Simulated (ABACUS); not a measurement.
**SmAs: 7 runs along one coordinate**

System: SmAs (Fm-3m, 2 atoms in the cell).
Method: Kohn-Sham DFT of a periodic cell, PBE, PseudoDojo NC SR 0.4.1 PBE standard, lanthanides 3+ (f in core), spin-polarised (ABACUS 3.10.1).

The 7 runs differ only in the geometry, by an even scaling of the cell at fixed fractional positions. The structure derives from an entry of the Crystallography Open Database.

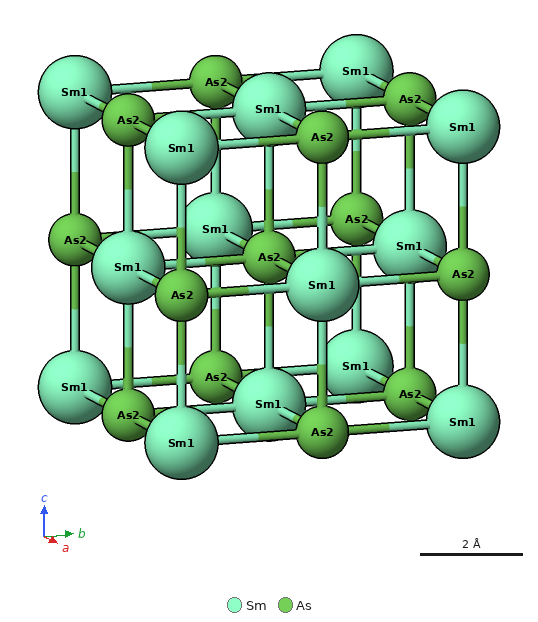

Figure 1. The structure of run 4 (ball-and-stick view of the cell 4 times as large as that of the calculation, set on its symmetry axes, seen at an oblique angle; atoms are numbered from 1 in the order of the input).

**Input file of run 4**
```
INPUT_PARAMETERS
suffix              SmAs
calculation         scf
basis_type          lcao
pseudo_dir          ./
orbital_dir         ./
symmetry            1
dft_functional      pbe
ecutwfc             100
pseudo_rcut         10
nspin               2
nbands              17
ks_solver           genelpa
smearing_method     fd
smearing_sigma      0.00367493
scf_thr             1e-07
scf_nmax            100
mixing_type         broyden
mixing_beta         0.4
cal_force           1
cal_stress          1
out_mul             1
```

**File STRU of run 4**
```
ATOMIC_SPECIES
Sm 150.3600 Sm.upf
As 74.9216 As.upf

NUMERICAL_ORBITAL
Sm_confined-atom_8au_3s2p2d1f.orb
As_confined-atom_7au_2s2p2d.orb

LATTICE_CONSTANT
1.8897261246

LATTICE_VECTORS
0.0000000000 2.9605000000 2.9605000000
2.9605000000 0.0000000000 2.9605000000
2.9605000000 2.9605000000 0.0000000000

ATOMIC_POSITIONS
Direct

Sm
0.0
1
0.0000000000 0.0000000000 0.0000000000 1 1 1 mag 0

As
0.0
1
0.5000000000 0.5000000000 0.5000000000 1 1 1 mag 0
```

**File KPT of run 4**
```
K_POINTS
0
Gamma
8 8 8 0 0 0
```

Command:
```bash
OMP_NUM_THREADS=1 mpirun -np 4 abacus > log
```

Lattice vectors (Å) and fractional positions of run 4:
```
   0.000000    2.960500    2.960500
   2.960500    0.000000    2.960500
   2.960500    2.960500    0.000000
Sm  0.000000  0.000000  0.000000
As  0.500000  0.500000  0.500000
```

Run 5 differs from it as follows:
```diff
-0.0000000000 2.9605000000 2.9605000000
-2.9605000000 0.0000000000 2.9605000000
-2.9605000000 2.9605000000 0.0000000000
+0.0000000000 2.9801065317 2.9801065317
+2.9801065317 0.0000000000 2.9801065317
+2.9801065317 2.9801065317 0.0000000000
```

**Results, with one run withheld**

```csv
run,volume per atom (Å³),"free energy per atom, from the lowest run given (meV)",pressure (GPa)
1,24.391,34.87,6.48
2,24.910,17.29,4.46
3,25.429,5.91,2.62
4,25.947,0.00,0.96
5,26.466,?,?
6,26.985,3.47,−1.91
7,27.504,11.71,−3.14
```

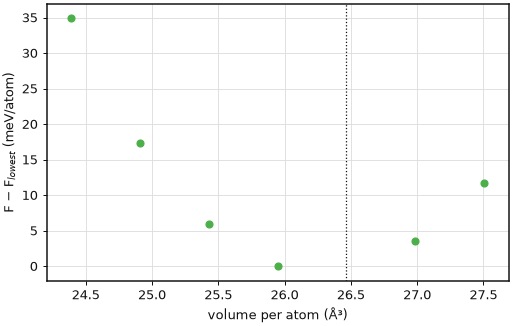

Figure 2. Free energy per atom of the runs given; the dotted line marks run 5.

What should run 5 give?

A cubic polynomial in V^(−2/3) (the Birch–Murnaghan form), fitted to the 6 runs given, misses them by at most 0.07 meV per atom. With x = V^(−2/3) − 0.11446 Å⁻², it reads F = 0.96724 + 2865.2 x + 1.084e+06 x² − 1.9982e+06 x³ (meV per atom). At run 5 it gives −0.60 meV per atom, and the run itself gives −0.51. The slope of the fit gives a pressure −dF/dV of −0.54 GPa there, and the run prints −0.55 GPa. The fit has its minimum at 26.276 Å³ per atom, where V d²F/dV² gives 75.8 GPa: the bulk modulus at this level, since symmetry fixes the shape and the positions.

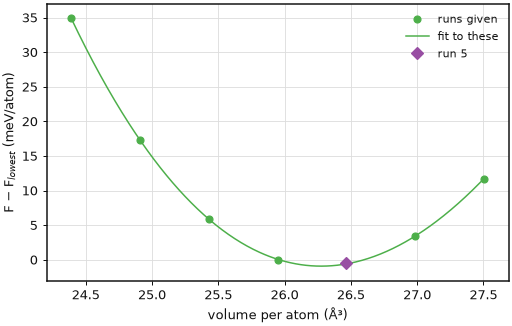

Figure 3. The fit and the withheld run.

**Some lines of the output (run 5)**
```
[...]
 E_Fermi        0.7726542818         10.5125008163
 E_Fermi        0.7728022341         10.5145138113
 E_Fermi        0.7728127819         10.5146573205
 E_Fermi        0.7728131281         10.5146620314
 E_Fermi        0.7728141742         10.5146762644
 E_Fermi        0.7728147502         10.5146841014
 E_Fermi        0.7728150292         10.5146878972
 E_Fermi        0.7728152610         10.5146910507
 E_KS(sigma->0) -292.4899171855      -3979.5294812709
 E_Fermi        0.7728153995         10.5146929354
 final etot is -3979.530428 eV
 EFERMI = 10.514692935 eV
 TOTAL-PRESSURE: -5.494258 KBAR
 !FINAL_ETOT_IS -3979.5304280222417219 eV
```

Notes: Points of doubt noted for this run: f electrons in core; home made orbitals.

Wall time of the runs with 2 atoms in the input: PBE equation of state (6 runs), 16 to 21 s each; PBE single point, 20 s. They ran on 4 MPI ranks of Intel Xeon at 2.6 GHz (Ice Lake). Each time covers all that its run computed. The hosts were shared with other jobs, which can slow a run.
